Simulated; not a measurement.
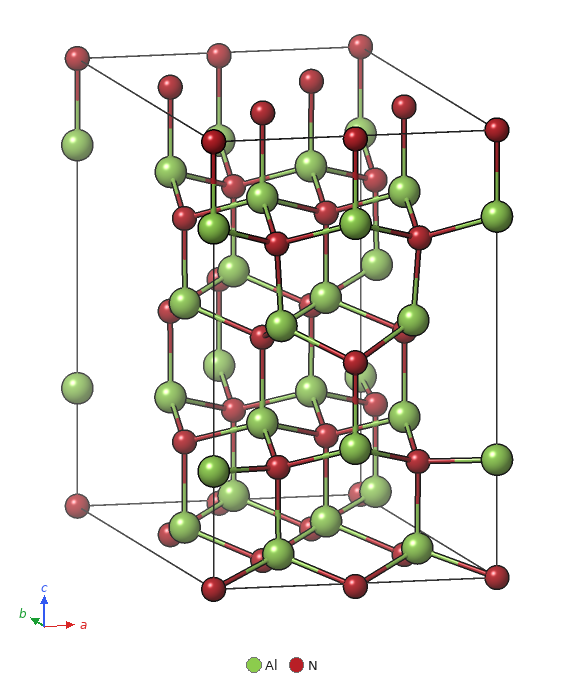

Drawn in the ball-and-stick manner and seen slightly off an axis. Lines trace the edges of the cell (the run's own, in a reduced setting).

Lattice: a = 6.226 Å, b = 8.236 Å, c = 9.962 Å, α = 90.00°, β = 90.00°, γ = 100.89°.

The composition is Al₂₄N₂₃.

Question: What does the coordination shell of N look like?

Answer: Four Al in a distorted tetrahedral arrangement at about 1.8 to 1.9 Å.

Question: How do the bonded atoms link up through the crystal?

Answer: The bonds build a three-dimensional framework.

The cell started as a structure as deposited in the Crystallography Open Database, repeated into a supercell with a point defect put in. The atoms were relaxed in a fixed cell with the program, DFT, PBE, plane-wave PAW, scalar-relativistic.

At this level of theory the run's own cell isn't at rest (compressed, at 9 GPa), so its distances can differ from those at equilibrium, the more so the softer the solid.

A run of the calculation behind this (47 atoms in its input) took 5.1 min on 4 threads of AMD EPYC 7R13 (Zen 3), with a peak memory of 2.9 GiB. The host was shared with other jobs. The program was a development build.
